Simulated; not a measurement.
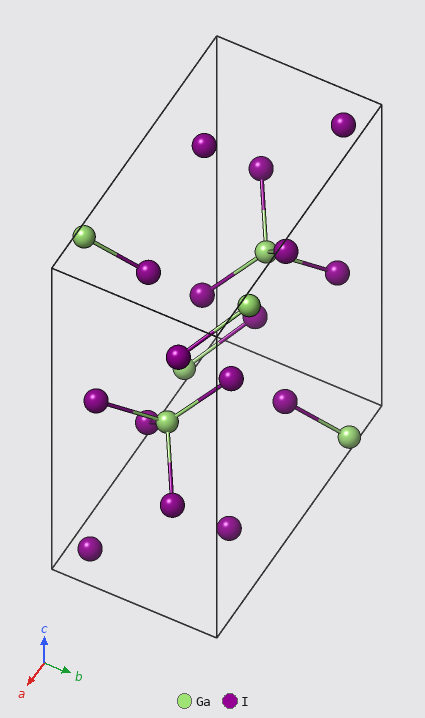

Ball-and-stick model, viewed along [111]. The frame is the conventional unit cell; atoms at its boundary are shown with their periodic copies.

Unit-cell dimensions: a = 9.548 Å, b = 6.002 Å, c = 11.788 Å, α = 90.00°, β = 107.75°, γ = 90.00°.

The composition is GaI3.

Which atoms are bonded to Ga?

Answer. Four I in a distorted tetrahedral arrangement at about 2.5 to 2.7 Å.

What kind of network do the bonds form?

Answer. The bonds build separate Ga2I6 groups.

Provenance: a structure listed in the Materials Project. The picture shows the end point of a geometry optimisation with DFT, r2SCAN+rVV10, plane waves, PAW.

Timing: the r2SCAN+rVV10 relaxation behind this (16 atoms in its input) took 2.5 min of wall time on one NVIDIA H100 GPU, with 2 threads of AMD EPYC 7R13 (Zen 3). The host was shared with other jobs. The program was a development build.
